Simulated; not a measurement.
**Geometry relaxation, with input and output: InGaN₂**

The run: geometry relaxation of InGaN₂ (4 atoms in the cell). Method and program: DFT PBEsol, scalar-relativistic, plane waves, PAW, no spin polarisation.

The structure derives from a Materials Project entry. It belongs to a series of runs on one base structure; here: cell and atoms relaxed tightly for response.

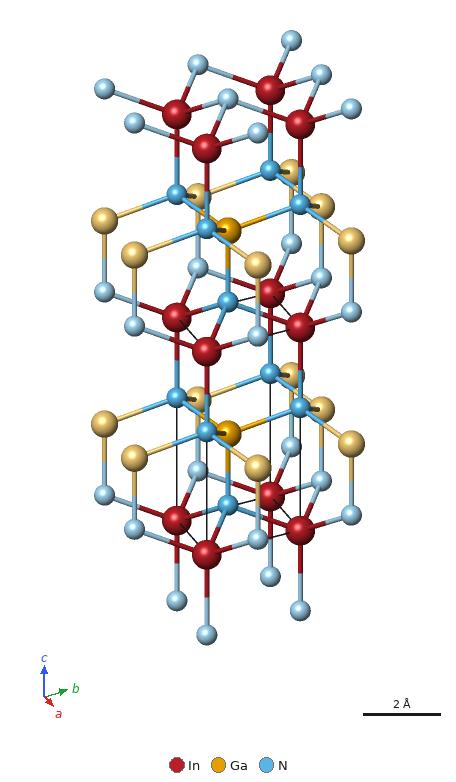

Figure 1. The starting structure (ball-and-stick view of the cell of the calculation, repeated 1 × 1 × 2, seen slightly off an axis; neighbours outside the cell are drawn fainter). An atom can appear more than once, as a periodic image.

Key numbers

| quantity | value |
| --- | --- |
| outcome | converged |
| space group (tolerance 0.01 Å) | P3m1 (156) |
| electrons treated | 36 |
| free energy | −10026.4223 eV |
| Fermi energy | 9.660 eV |
| gap on the k-point mesh | 0.31 eV |
| pressure | 0.00 GPa |
| final volume | 53.57 Å³ |
| largest force (length of the vector) at the end | 0.001 eV/Å |
| final cell | a = 3.354 Å, b = 3.354 Å, c = 5.500 Å, α = 90.00°, β = 90.00°, γ = 120.00° |
| hardware | 1 thread of Intel Xeon @ 2.90GHz (Ice Lake), 192 GiB of memory available, shared host |
| wall time | 22 s |
| peak memory | 0.5 GiB |

Input file
```yaml
crystal:
  lattice:
    - [3.353555811, 0.0, 0.0]
    - [-1.6767779055, 2.9042645253, 0.0]
    - [0.0, 0.0, 5.4997131304]
  atoms:
    - { symbol: In, position: [0.0, 0.0, 0.9971100056] }
    - { symbol: Ga, position: [0.6666666667, 0.3333333333, 0.4959163608] }
    - { symbol: "N", position: [0.6666666667, 0.3333333333, 0.1460088824] }
    - { symbol: "N", position: [0.0, 0.0, 0.6025637512] }
basis:
  ecutwfc: 420
kpoints:
  mp_grid: { grid: [12, 12, 6] }
hamiltonian:
  xc: pbesol
scf:
  occupations: { method: fixed }
output:
  forces: true
  stress: true
  eigenvalues: true
  write_density: true
  write_potential: true
  elf: true
  volumetric_format: npy
relax:
  adjacent_minimum: "off"
  f_tol: 0.001
  max_steps: 60
  cell: { stress_tol: 0.01 }
```

Launched with:
```bash
dft run input.yaml --threads 1 --pin off --max-ram 3072MiB --backend cpu --events-out ev --progress --plain --runs-dir out
```

Log
```
Engine: dft, x86_64-unknown-linux-gnu
Pseudopotentials: kind: paw
Pseudopotential: In, paw, valence charge 13, recommended cutoff 420 eV (normal), In.paw
Pseudopotential: Ga, paw, valence charge 13, recommended cutoff 420 eV (normal), Ga.paw
Pseudopotential: N, paw, valence charge 5, recommended cutoff 420 eV (normal), N.paw
Functional definition: PBEsol
  exchange = pbesol_x
  correlation = pbesol_c
Crystal: 4 atoms, lattice volume = 53.565 Å³
Basis set: ecut = 420 eV, 1087 PW (Γ), exchange–correlation on 48×48×80 points (8 copies of the dense FFT grid, shifted against one another)
Bands: 22, of which v1, the nominal top of the filled ones, is band 18 counted from 1 (17 counted from 0)
Symmetry: 6 space group operations
Space group: P3m1 (ITA 156), of the structure as read, at distance tolerance 3.8e-5 Å
k-points: 100 of 864 (time reversal used)
Non-local potential: In, projectors of the file, l = 0: 2, l = 1: 2, l = 2: 2, l = 3: 2
Non-local potential: Ga, projectors of the file, l = 0: 2, l = 1: 2, l = 2: 3, l = 3: 1
Non-local potential: N, projectors of the file, l = 0: 2, l = 1: 2, l = 2: 1
PAW form: soft (Blöchl's): semilocal exchange-correlation on the pseudo side does not see the compensation charge
PAW frozen core: In, regenerated for the run's functional, and the local potential with it (the file was generated under x = pbe(κ = 0.804, μ = 0.2195149727645171), c = pbe(β = 0.06672455060314922))
PAW frozen core: Ga, regenerated for the run's functional, and the local potential with it (the file was generated under x = pbe(κ = 0.804, μ = 0.2195149727645171), c = pbe(β = 0.06672455060314922))
PAW frozen core: N, regenerated for the run's functional, and the local potential with it (the file was generated under x = pbe(κ = 0.804, μ = 0.2195149727645171), c = pbe(β = 0.06672455060314922))
PAW one-centre angular grid: In, 590 points (default); XC on 64 Gauss nodes
PAW one-centre angular grid: Ga, 590 points (default); XC on 64 Gauss nodes
PAW one-centre angular grid: N, 110 points (default); XC on 64 Gauss nodes
Initial density: superposition of atomic densities (neutral atoms: chi_scale 0, normalization atom), corrected by the library's trained network
Initial wavefunctions: pseudopotential atomic-orbital guess
Functional: x = pbesol(κ = 0.804, μ = 0.12345679012345678), c = pbesol(β = 0.046)
SCF iter   1: F=—  HF=-10026.450915 eV  |F-HF|=—  |Δ(HF+E_count)|=         —  Δρ=1.37e-2  dr2=1.07e-1  ethr=1.77e-3  ⟨swp⟩=4.8  Hψ=8006  notcnv=0  defer=189
preconditioner: auto → Resta (q_TF=auto, 2.553 Å⁻¹)  ε∞=4.9  [insulator: Δε(μ)=0.205 eV  Ē_g=15.472 eV  n_scr=22 (ndim 8)  ℏωp=30.4 eV  f_vac=0.010  ε∞_Penn≈4.9]
SCF iter   2: F=—  HF=-10026.422755 eV  |F-HF|=—  |Δ(HF+E_count)|=   2.82e-2  Δρ=2.27e-3  dr2=2.20e-3  ethr=2.97e-4  ⟨swp⟩=2.0  Hψ=3544  notcnv=0  defer=197
SCF iter   3: F=—  HF=-10026.422379 eV  |F-HF|=—  |Δ(HF+E_count)|=   3.76e-4  Δρ=1.05e-3  dr2=5.41e-4  ethr=6.12e-6  ⟨swp⟩=2.0  Hψ=3475  notcnv=0  defer=200
SCF iter   4: F=—  HF=-10026.422352 eV  |F-HF|=—  |Δ(HF+E_count)|=   2.72e-5  Δρ=4.11e-4  dr2=1.06e-4  ethr=1.50e-6  ⟨swp⟩=2.6  Hψ=4043  notcnv=0  defer=181
SCF iter   5: F=—  HF=-10026.422344 eV  |F-HF|=—  |Δ(HF+E_count)|=   7.47e-6  Δρ=1.59e-4  dr2=1.35e-5  ethr=2.95e-7  ⟨swp⟩=2.0  Hψ=3799  notcnv=0  defer=3
SCF iter   6: F=—  HF=-10026.422345 eV  |F-HF|=—  |Δ(HF+E_count)|=   8.49e-7  Δρ=4.72e-5  dr2=1.14e-6  ethr=3.76e-8  ⟨swp⟩=2.0  Hψ=3725  notcnv=0
SCF iter   7: F=—  HF=-10026.422346 eV  |F-HF|=—  |Δ(HF+E_count)|=   8.55e-7  Δρ=1.53e-5  dr2=1.30e-7  ethr=3.17e-9  ⟨swp⟩=2.0  Hψ=3847  notcnv=0
SCF iter   8: F=-10026.422346 eV  HF=-10026.422346 eV  |F-HF|=4.44e-9  |Δ(HF+E_count)|=   3.78e-8  Δρ=5.53e-6  dr2=1.42e-8  ethr=2.78e-10  ⟨swp⟩=10.0  Hψ=17317  notcnv=0
SCF 1 converged in 8 iterations: F = -10026.422346 eV  dr2 = 1.42e-8
  greatest PAW one-centre occupation: 0.995 electrons in one spin orbital (limit 2), on the Ga atom at site 1 (counted from 0), in its partial waves of l = 2
relax step   1: F+E_penalty+E_count = -10026.42234584 eV  Δ(F+E_penalty+E_count) = +0.000e0 eV  max|allowed force component| = 9.284e-4 eV/Å  Δτ_max = 0.0000 Å  P = +0.002 GPa  Ω = 53.565 Å³  (8 SCF iters, dr2 threshold 1.00e-7 eV, accepted)
Initial density: handed on by an earlier stage of this run
Initial wavefunctions: pseudopotential atomic-orbital guess (no wavefunctions were taken with the density)
iter 1 solved again at ethr=2.15e-8 eV; its pass at ethr=3.10e-3 eV (dr2=7.76e-6 eV) is discarded
SCF iter   1: F=—  HF=-10026.422345 eV  |F-HF|=—  |Δ(HF+E_count)|=         —  Δρ=5.63e-6  dr2=1.43e-8  ethr=2.15e-8  ⟨swp⟩=3.8  Hψ=14663  notcnv=0  defer=200
preconditioner: auto → Resta (q_TF=auto, 2.553 Å⁻¹)  ε∞=4.9  [insulator: Δε(μ)=0.309 eV  Ē_g=15.497 eV  n_scr=22 (ndim 8)  ℏωp=30.4 eV  f_vac=0.007  ε∞_Penn≈4.9]
SCF iter   2: F=—  HF=-10026.422346 eV  |F-HF|=—  |Δ(HF+E_count)|=   1.11e-6  Δρ=3.11e-6  dr2=6.29e-9  ethr=3.96e-11  ⟨swp⟩=2.0  Hψ=4005  notcnv=0  defer=50
SCF iter   3: F=—  HF=-10026.422346 eV  |F-HF|=—  |Δ(HF+E_count)|=   3.70e-9  Δρ=1.78e-6  dr2=1.80e-9  ethr=1.75e-11  ⟨swp⟩=2.0  Hψ=3467  notcnv=0  defer=50
SCF iter   4: F=—  HF=-10026.422346 eV  |F-HF|=—  |Δ(HF+E_count)|=  7.24e-10  Δρ=4.09e-7  dr2=7.99e-11  ethr=4.99e-12  ⟨swp⟩=2.0  Hψ=3819  notcnv=0  defer=50
SCF iter   5: F=—  HF=-10026.422346 eV  |F-HF|=—  |Δ(HF+E_count)|=  3.27e-11  Δρ=2.74e-7  dr2=4.38e-11  ethr=1.00e-12  ⟨swp⟩=2.5  Hψ=3460  notcnv=0  defer=50
SCF iter   6: F=—  HF=-10026.422346 eV  |F-HF|=—  |Δ(HF+E_count)|=  1.09e-11  Δρ=7.49e-8  dr2=2.53e-12  ethr=1.00e-12  ⟨swp⟩=1.0  Hψ=2200  notcnv=0  defer=50
SCF iter   7: F=-10026.422346 eV  HF=-10026.422346 eV  |F-HF|=0.00e0  |Δ(HF+E_count)|=  3.64e-12  Δρ=1.91e-8  dr2=2.38e-13  ethr=1.00e-12  ⟨swp⟩=7.4  Hψ=11386  notcnv=0
SCF 2 converged in 7 iterations: F = -10026.422346 eV  dr2 = 2.38e-13
relax step   2: F+E_penalty+E_count = -10026.42234584 eV  Δ(F+E_penalty+E_count) = -4.209e-9 eV  max|allowed force component| = 9.411e-4 eV/Å  Δτ_max = 0.0000 Å  P = +0.002 GPa  Ω = 53.565 Å³  stress off target by 3.46e-3 GPa  SCF on the basis re-selected at this cell (its energy is not comparable with the rows above)  (7 SCF iters)
```

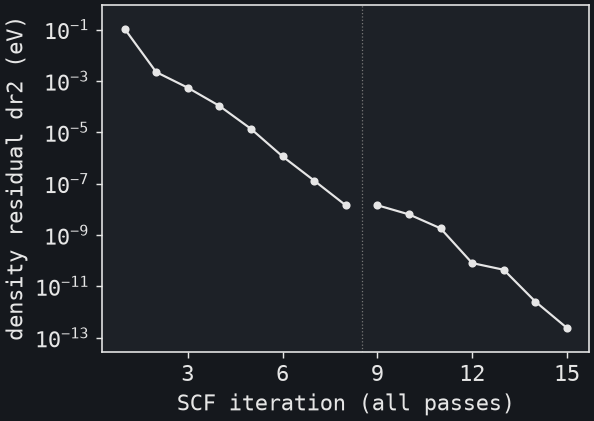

Figure 2. Convergence of the self-consistent field: density residual dr2 against the SCF iteration. The dotted lines part the SCF passes of the relaxation: geometry steps, rejected trials and re-solves on a re-selected basis. The passes take 8 and 7 iterations.

```
basis re-selected at this cell: Δ(F+E_penalty+E_count) = -4.209e-9 eV, ΔP = +0.000 GPa vs the last step (what re-selecting the basis moved, of the pressure what is left beyond the Pulay correction that the steps carried, after the strain that the cell walked since its last selection, with what the two solves' SCF thresholds leave and, on support functions, any second-order correction that the steps lacked; it is no measure of the basis error at this ecutwfc). This SCF's stress stands 3.46e-3 GPa from its target on what of the cell is left free (relax.cell.stress_tol is 1.00e-2 GPa) and its largest allowed force component is 9.41e-4 eV/Å (relax.f_tol is 1.00e-3 eV/Å): within both
SCF converged after 7 iterations
Free energy (F): -10026.422346 eV
Harris-Foulkes:  -10026.422346 eV  (|F-HF|=0.00e0)
Internal energy: -10026.422346 eV  (E = F + TS)
E sigma→0 (E₀):  -10026.422346 eV
Fermi energy:    9.660087 eV
--- Per-component energies (eV) ---
  E_band       = -10.547264
  E_kinetic    = 619.664255
  E_local      = -3248.579398  (includes V_loc(G=0)·N_el)
  E_nonlocal   = 891.980544
  E_hartree    = 1399.427994
  E_xc         = -399.269783
  E_vxc        = -308.115733  (∫ρ·V_xc dr)
  E_paw        = -6285.803873  (= ΣΔE_a)
  E_vpaw       = -764.353067  (= ΣTr[D̂ρ^β])
  E_aug_tail   = 0.000139  (compensation charges beyond the density's cutoff)
  E_ewald      = -3004.997302
  E_core_change = 1.155078  (= ΣΔE_core)
  E_smearing   = -0.000000  (= −TS)
  E_closure    = 0.000000  (closes the sum)
  Σ components = -10026.422346   (vs F -10026.422346, Δ=0.00e0)
--- Forces (eV/Å), atoms counted from 1 ---
  atom   1  In     0.00000000     0.00000000    -0.00094104
  atom   2  Ga     0.00000000    -0.00000000    -0.00049027
  atom   3  N      0.00000000     0.00000000     0.00079283
  atom   4  N      0.00000000     0.00000000     0.00063853
  max |Σ_I F_I| component: 5.08e-8 eV/Å
--- Stress (GPa, compression-positive) ---
        0.003457       0.000000      -0.000000
        0.000000       0.003457       0.000000
       -0.000000       0.000000      -0.001365
  P = ⅓ Tr σ = 0.0018 GPa (0.018 kbar)
--- Band table (eV; the first three rows and the last of 100) ---
  k-point 0: bands = ["-5.7166", "-5.3666", "-4.0519", "-4.0519", "-3.9882", "-3.8894", "-3.8894", "-3.7063", "-3.7063", "-3.3004", "-3.3004", "-2.0228", "2.9735", "8.4283", "8.4283", "9.3297", "9.6601", "9.6601", "9.9695", "12.9373", "17.0862", "18.6709"]
  k-point 1: bands = ["-5.6763", "-5.3559", "-4.0521", "-4.0521", "-3.9457", "-3.8930", "-3.8930", "-3.7018", "-3.7018", "-3.3014", "-3.3014", "-2.2893", "3.4050", "8.3965", "8.4784", "8.4784", "9.6053", "9.6053", "10.8150", "12.9402", "16.8879", "18.6764"]
  k-point 2: bands = ["-5.5950", "-5.3305", "-4.0524", "-4.0524", "-3.9002", "-3.9002", "-3.7898", "-3.6929", "-3.6929", "-3.3035", "-3.3035", "-2.8461", "4.4452", "7.1354", "8.5955", "8.5955", "9.4767", "9.4767", "11.7477", "12.9150", "16.4268", "18.4757"]
  k-point 99: bands = ["-5.5194", "-5.1197", "-3.9684", "-3.9377", "-3.9355", "-3.8793", "-3.5869", "-3.4983", "-3.4099", "-3.3666", "-1.9838", "-1.1366", "3.5359", "4.2505", "5.5361", "6.0937", "7.8324", "8.3702", "14.9778", "15.0117", "15.4444", "16.6791"]
--- Relaxed structure (1 steps of the walk, 1 accepted, 1 SCFs on fresh bases) ---
  F+E_penalty+E_count = -10026.42234584 eV   max|allowed force component| = 9.411e-4 eV/Å   (the final SCF, on the basis selected at the relaxed cell)
  cell:  # Å, volume = 53.5651 Å³
    - [3.3535558109798353, 0.0, 0.0]
    - [-1.6767779054899177, 2.904264525317463, 0.0]
    - [0.0, 0.0, 5.4997131304]
  atoms:
    - { symbol: In, position: [-3.700743415524894e-17, 0.0, 0.9971100055999998] }
    - { symbol: Ga, position: [0.6666666666666666, 0.3333333333333333, 0.49591636079999996] }
    - { symbol: N, position: [0.6666666666666666, 0.3333333333333333, 0.1460088824] }
    - { symbol: N, position: [-3.700743415524894e-17, 0.0, 0.6025637512] }
```

Trajectory as extended XYZ (Å, eV, eV/Å), 2 frames, from step=1 to step=2
```
4
Lattice="3.3536 0.0000 0.0000 -1.6768 2.9043 0.0000 0.0000 0.0000 5.4997" Properties=species:S:1:pos:R:3:forces:R:3 step=1 energy=-10026.42235 pressure_GPa=0.00
In    0.0000    0.0000    5.4838    0.0000   0.0000  -0.0009
Ga    1.6768    0.9681    2.7274    0.0000   0.0000  -0.0005
N     1.6768    0.9681    0.8030    0.0000   0.0000   0.0008
N     0.0000    0.0000    3.3139    0.0000   0.0000   0.0007
4
Lattice="3.3536 0.0000 0.0000 -1.6768 2.9043 0.0000 0.0000 0.0000 5.4997" Properties=species:S:1:pos:R:3:forces:R:3 step=2 energy=-10026.42235 pressure_GPa=0.00
In    0.0000    0.0000    5.4838    0.0000   0.0000  -0.0009
Ga    1.6768    0.9681    2.7274    0.0000   0.0000  -0.0005
N     1.6768    0.9681    0.8030    0.0000   0.0000   0.0008
N     0.0000    0.0000    3.3139    0.0000   0.0000   0.0006
```

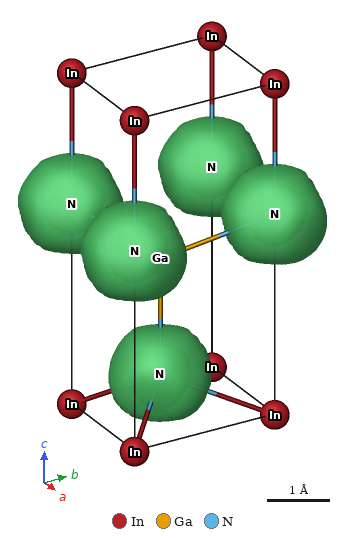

Figure 3. Isosurface of the ELF at 0.75 (green), seen slightly off an axis. Core shells and regions of very low density are left out. Sticks mark near contacts. The outline is the cell set on symmetry axes. Profiles from the grid: Ga–N (1.92 Å): the ELF is about 0.50 at the midpoint. In–N (2.10 Å): the ELF is about 0.25 at the midpoint. The fields are those of the smooth PAW valence density.

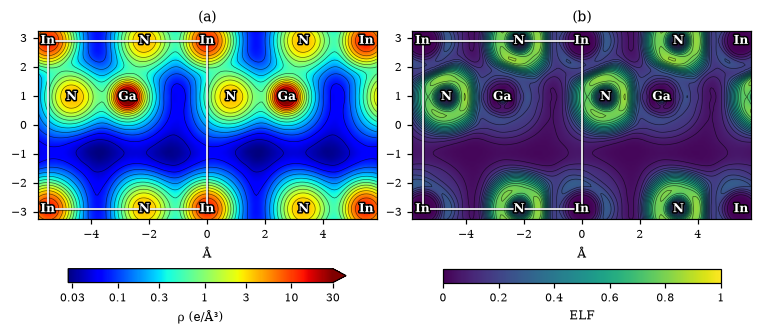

Figure 4. (a) valence pseudo-density; (b) ELF on the (110) plane of the conventional cell. Ga–N (1.92 Å): ρ at the midpoint is about 0.81 e/Å³; the ELF is about 0.50 at the midpoint. In–N (2.10 Å): the density is about 0.65 e/Å³ at the midpoint; the ELF is about 0.25 at the midpoint. Ga–N (2.02 Å): ρ is about 0.64 e/Å³ halfway; the ELF is about 0.45 at the midpoint. In–N (2.17 Å): ρ at the midpoint is about 0.57 e/Å³; the ELF is about 0.25 at the midpoint. Away from the nuclei the density in this plane falls to 0.03 e/Å³ at its lowest.
